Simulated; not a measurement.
Al (slab)

```
Al
1.0
     2.83628    0.00000    0.00000
    -1.41814    2.45629    0.00000
     0.00000    0.00000   37.97484
Al
10
Direct
  0.33333 0.66667 0.22383
  0.00000 0.00000 0.28520
  0.66667 0.33333 0.34657
  0.00000 0.00000 0.40794
  0.33333 0.66667 0.46931
  0.00000 0.00000 0.53004
  0.66667 0.33333 0.59107
  0.00000 0.00000 0.65243
  0.33333 0.66667 0.71331
  0.00000 0.00000 0.77547
```

These are results of an electronic-structure code, DFT PBEsol, scalar-relativistic, plane waves, PAW, not measurements.

Question: Predict the valence pseudo-density and electron localisation function between the atoms.

Answer: Al–Al (2.84 Å): ρ is about 0.2 e/Å³ halfway; the ELF peaks at about 0.60 between the atoms.

Question: Does the calculation make it a metal, or give it a gap?

Answer: It has no gap at the Fermi level in this calculation.

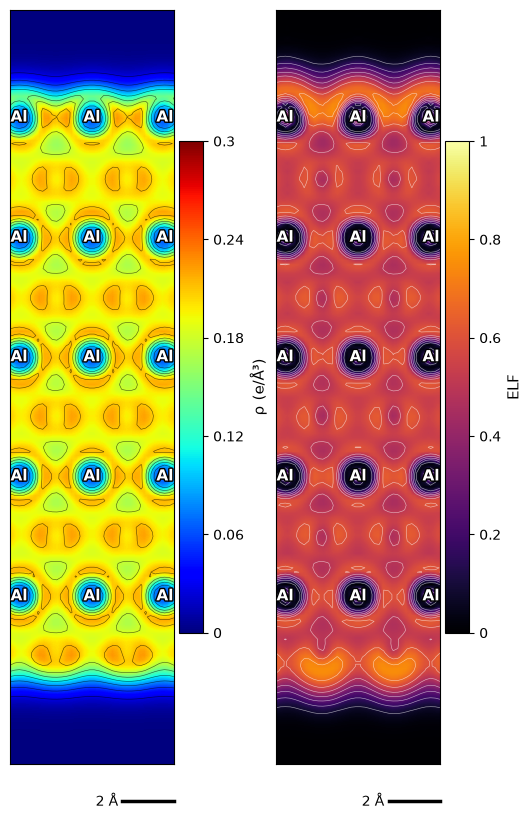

Computed valence pseudo-density and electron localisation function on the (11̄0) plane of the calculation cell, a cut from vacuum to vacuum, in this order. Atoms just off the plane (Al, 0.8 Å away) can leave unmarked features too.

A run of the PBEsol relaxation behind this (10 atoms in its input) took 96 s of wall time on one thread of Arm Neoverse N1, with a peak memory of 0.43 GiB. Launch command: `dft run input.yaml --threads 1 --pin off --max-ram 2560MiB --backend cpu --events-out ev --progress --plain --runs-dir out`. The host was shared, so the time is rough. The program was a development build.
